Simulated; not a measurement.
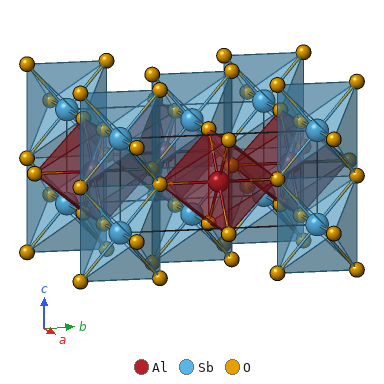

System: AlSbO₄, space group Cmmm (No. 65). The picture shows the conventional cell.

Starting cell:
```xyz
6
Lattice="3.1770 -3.2755 0.0000 3.1770 3.2755 0.0000 0.0000 0.0000 3.0499" Properties=species:S:1:pos:R:3 pbc="T T T"
Al    3.1770    0.0000    1.5249
Sb    0.0000    0.0000    0.0000
O     4.3724    0.0000    0.0000
O     3.1770   -1.9547    1.5249
O     3.1770    1.9547    1.5249
O     1.9815    0.0000    0.0000
```

Input of one of the runs behind the figure:
```
crystal:
  lattice:
    - [3.176324598, -3.2756046751, 0.0]
    - [3.176324598, 3.2756046751, 0.0]
    - [0.0, 0.0, 3.0499103708]
  atoms:
    - { symbol: Al, position: [0.5, 0.5, 0.5] }
    - { symbol: Sb, position: [0.0, 0.0, 0.0] }
    - { symbol: O, position: [0.6881642566, 0.6881642566, 0.0] }
    - { symbol: O, position: [0.7983669271, 0.2016330729, 0.5] }
    - { symbol: O, position: [0.2016330729, 0.7983669271, 0.5] }
    - { symbol: O, position: [0.3118357434, 0.3118357434, 0.0] }
basis:
  ecutwfc: 420
kpoints:
  mp_grid: { grid: [6, 6, 10] }
hamiltonian:
  xc: pbe
scf:
  occupations: { method: gaussian, width: 0.02 }
output:
  forces: true
  stress: true
  eigenvalues: true
relax:
  adjacent_minimum: "off"
  f_tol: 0.005
  max_steps: 80
  cell: { stress_tol: 0.05 }
```

Command:
```bash
dft run input.yaml --threads 1 --pin off --max-ram 2560MiB --backend cpu --events-out ev --progress --plain --runs-dir out
```

Calculation: third-order Birch-Murnaghan fit to density functional energies at scaled volumes of the given relaxed cell, shape and atoms relaxed at each volume (as far as symmetry leaves them free); energies count from the fitted minimum; plane waves with PAW datasets, Γ-centred k mesh. Level: PBE, no spin polarisation.

- wave cutoff: 420 eV
- k mesh: 6×6×10
- occupations: Gaussian
- smearing width: 0.02 eV

Describe the result: the energy above the minimum and pressure against volume. The volume takes the values 9.310, 9.627, 9.944, 10.262, 10.579, 10.896, 11.214, 11.637 Å³/atom.

A third-order Birch–Murnaghan fit gives V0 = 10.58 Å³/atom, B0 = 183 GPa and B′ = 5.6. The energy above the minimum is 116.1 meV/atom at volume 9.310 Å³/atom and 48.5 meV/atom at 11.637 Å³/atom; the lowest computed point is at volume 10.579 Å³/atom (−0.2 meV/atom). The pressure falls from 33.21 GPa at volume 9.310 Å³/atom to −12.81 GPa at 11.637 Å³/atom, and changes sign near 10.58 Å³/atom.

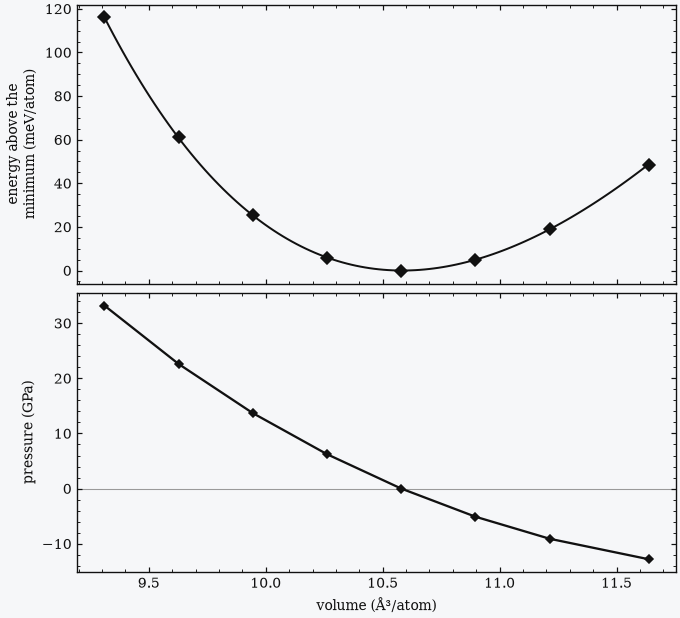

Wall time of the runs with 6 atoms in the input, where recorded: PBE cell relaxation, 24 s; PBE fixed-volume relaxation (7 runs), 32 to 64 s each. They ran on one thread of Arm Neoverse V2. The times give a sense of scale, and aren't a controlled comparison. The hosts were shared with other jobs. The program was a development build.
